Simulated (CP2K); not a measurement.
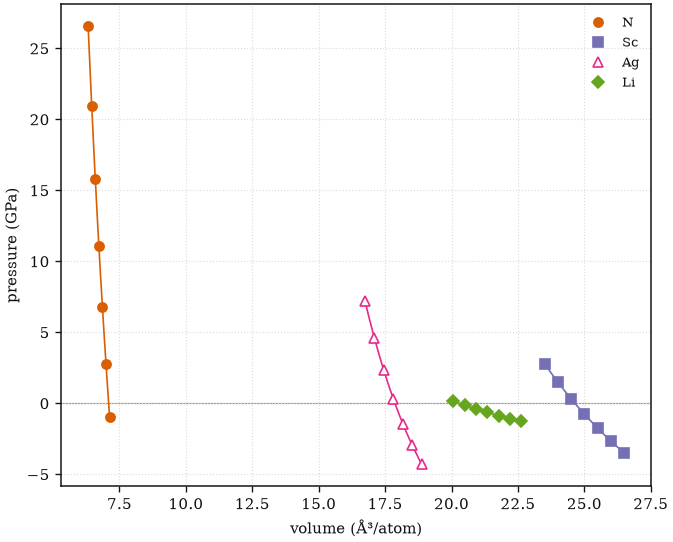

The plot gives the computed pressure against volume, with one curve for each element, for Ag, Li, N and Sc (all in space group P6_3/mmc (No. 194)).

How it was computed, with CP2K 2026.2: DFT in Gaussian orbitals with a plane-wave density, no spin polarisation; energies at scaled volumes of the given cell, shape and fractions fixed, counted from the fit's minimum, third-order Birch-Murnaghan fit. Level: PBE.

- occupations: Fermi–Dirac
- smearing width: 0.05 eV
- potentials: GTH PBE with UZH TZVP basis
- density cutoff: 6123 eV

Settings that differ: N: k mesh 12×12×11; Sc: k mesh 9×9×5; Ag: k mesh 10×10×6; Li: k mesh 10×10×5.

Order the curves by fitted equilibrium volume, smallest first.

Answer. N 7.090, Ag 17.871, Li 20.293, Sc 24.645 Å³/atom.

Order the curves by fitted bulk modulus, smallest first.

Answer. Li 13.6, Sc 54.3, Ag 91.5, N 193.8 GPa.

Caveats: the atomic fractions, and in a volume scan the shape, are frozen while scaling, which makes layered, chain and framework solids too stiff.

Time and hardware: 4 timed runs behind this (PBE equation of state; inputs of 2 atoms) took 1.7 to 22 min of wall time each, on one thread of various Arm Neoverse processors. The hosts were shared with other jobs.
